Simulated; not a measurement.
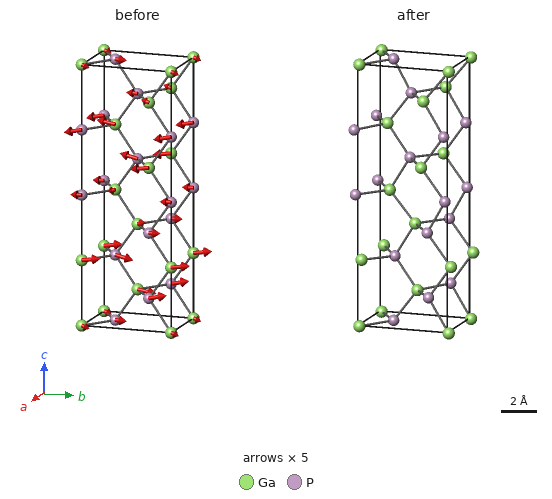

The structure of an interface cell of composition GaP before (left) and after (right) a relaxation, at one scale. The red arrows give the displacements (the part carried along by the change of the cell is left out), 5 times their true length.

The picture is a ball-and-stick view of the cell of the calculation, seen slightly off an axis.

Case: antiphase boundary on (1 1 0), species swapped.

These are results of DFT PBE, scalar-relativistic, plane waves, PAW, not measurements.

The input:
```yaml
crystal:
  lattice:
    - [3.8926748957, 0.0, 0.0]
    - [0.0, 5.5050736314, 0.0]
    - [0.0, 0.0, 15.5706995828]
  atoms:
    - { symbol: Ga, position: [0.0, 0.0, 0.0] }
    - { symbol: P, position: [0.0, 0.75, 0.125] }
    - { symbol: Ga, position: [0.5, 0.5, 0.125] }
    - { symbol: P, position: [0.5, 0.25, 0.25] }
    - { symbol: Ga, position: [0.0, 0.0, 0.25] }
    - { symbol: P, position: [0.0, 0.75, 0.375] }
    - { symbol: Ga, position: [0.5, 0.5, 0.375] }
    - { symbol: Ga, position: [0.5, 0.25, 0.5] }
    - { symbol: P, position: [0.0, 0.0, 0.5] }
    - { symbol: Ga, position: [0.0, 0.75, 0.625] }
    - { symbol: P, position: [0.5, 0.5, 0.625] }
    - { symbol: Ga, position: [0.5, 0.25, 0.75] }
    - { symbol: P, position: [1.0, 0.0, 0.75] }
    - { symbol: Ga, position: [0.0, 0.75, 0.875] }
    - { symbol: P, position: [0.5, 0.5, 0.875] }
    - { symbol: P, position: [0.5, 0.25, 0.0] }
basis:
  ecutwfc: 420
kpoints:
  mp_grid: { grid: [8, 6, 2] }
hamiltonian:
  xc: pbe
scf:
  occupations: { method: gaussian, width: 0.05 }
output:
  forces: true
  stress: true
  eigenvalues: true
  populations: true
  write_density: true
  write_potential: true
  elf: true
  volumetric_format: npy
relax:
  adjacent_minimum: "off"
  f_tol: 0.02
  max_steps: 45
  cell: { fix: [a, b, alpha, beta, gamma], stress_tol: 0.1 }
```

Command:
```bash
dft run input.yaml --threads 2 --pin off --max-ram 5120MiB --backend cpu --events-out ev --progress --plain --runs-dir out
```

Q: What changed between the two?

A: The largest moves relative to the cell, 0.23 Å, are those of Ga3, Ga5, Ga10 and Ga12. Ga12 goes roughly along −b. Largest moves by element: Ga 0.23 Å, P 0.23 Å. The volume changes by +0.2 %, with a unchanged at 3.893 Å, b unchanged at 5.505 Å, c 15.571 → 15.606 Å (+0.2 %). Among the contacts that change: P15–P16 2.384 → 2.227 Å, Ga1–Ga14 2.384 → 2.451 Å, Ga12–P15 2.384 → 2.413 Å. Among the angles between lasting bonds that change: P6–P9–Ga10 109.5° → 113.4°, Ga12–P13–Ga14 109.5° → 105.6°, Ga10–P13–Ga14 109.5° → 112.9°. Over 3 accepted moves (5 points after the start) the energy falls by 0.488 eV per cell of the calculation. Largest force component: 0.97 eV/Å at the start, 0.0059 eV/Å at the end. Pressure: 0.63 GPa at the start and 0.25 GPa at the end. The line search rejected the trial step at point 3 of the run, counted from 0. At 1 point the geometry stayed and the basis and grid were re-selected for the new cell (energy shift of 0.2 meV per cell of the calculation at most each time).

Time and hardware: a run of the PBE cell relaxation behind this (16 atoms in its input) took 5.7 min of wall time on 2 threads of Arm Neoverse V2, with a peak memory of 1.2 GiB. The host was shared with other jobs. The program was a development build.
